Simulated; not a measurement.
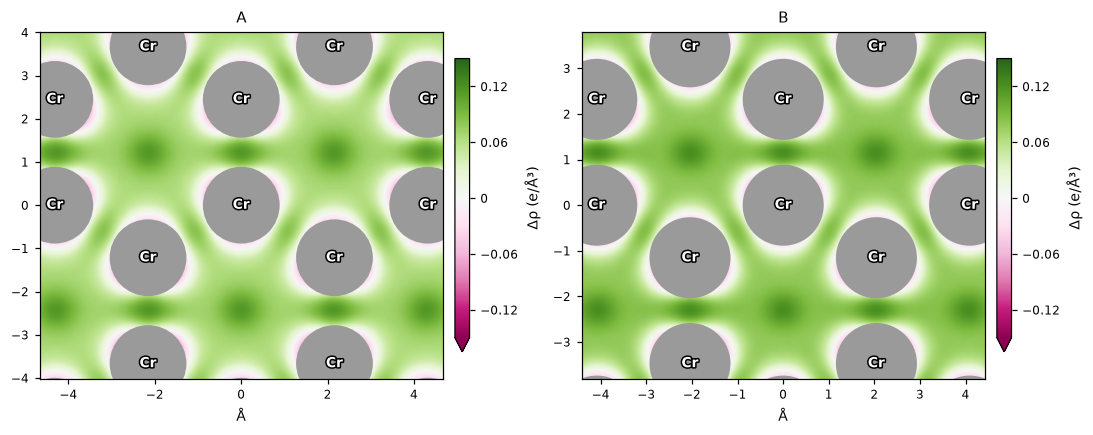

Cr2B: deformation density on the (110) plane of the conventional cell at two volumes, with the same fractional coordinates and one colour scale. Grey discs cover the cores.

Space group I4/mcm; spin-polarised.

The calculation used DFT PBE, scalar-relativistic, plane waves, PAW.

> How do the two volumes compare, and how does the bonding charge respond?

A is the larger cell: B has 85 % of the volume of A.
- The pressure is −8 GPa in A and 52 GPa in B.
- The rearranged charge is 0.32 e an atom in A and 0.32 e in B.
- The scaled cell isn't relaxed: forces reach 0.5 eV/Å.

Run times: 87 s (base cell) and 69 s (scaled cell), on 2 threads of Arm Neoverse N1, with other jobs on the host.
